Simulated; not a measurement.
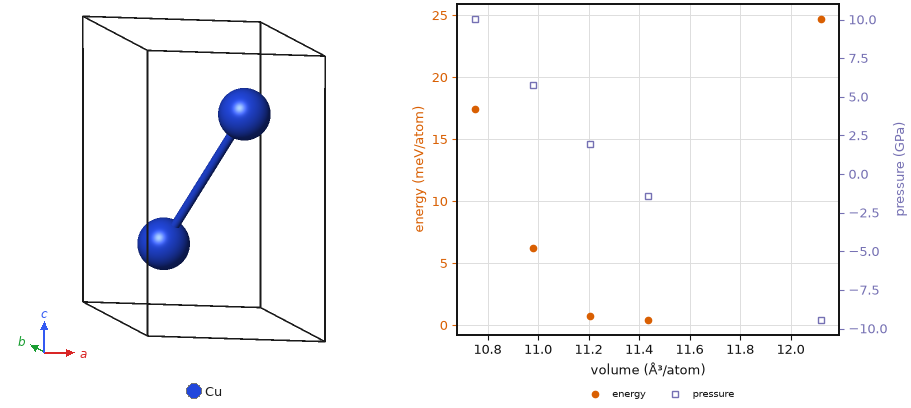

The plot gives the computed energy and pressure against volume for Cu, space group P6_3/mmc (No. 194). The conventional cell is drawn beside the plot.

Cell as given: a = 2.534 Å, b = 2.534 Å, c = 4.113 Å, α = 90.00°, β = 90.00°, γ = 120.00°; 2 atoms.

Calculation: all-electron LAPW DFT, no spin polarisation; energies at scaled volumes of the given cell, shape and fractions fixed, counted from the fit's minimum, third-order Birch-Murnaghan fit. Level: PBEsol.

| setting | value |
| --- | --- |
| k mesh | 12×12×7 |
| occupations | Fermi–Dirac |
| smearing width | 0.05 eV |
| potentials | all electron LAPW, scalar relativistic |
| program settings | basis error eV/atom 0.0005 |

The points at volume 11.66 Å³/atom and 11.89 Å³/atom are left out of the plot. What values does the calculation give there?

```json
{"volume (Å³/atom)": "11.66", "energy (meV/atom)": "4.67", "pressure (GPa)": "-4.42"}
{"volume (Å³/atom)": "11.89", "energy (meV/atom)": "12.92", "pressure (GPa)": "-7.07"}
```

Keep in mind: the atomic fractions, and in a volume scan the shape, are frozen while scaling, which makes layered, chain and framework solids too stiff.

Cost: the PBEsol equation of state behind this (2 atoms in its input) took 1.9 min of wall time on one thread of Arm Neoverse V2. The host was shared with other jobs. The program was a development build.
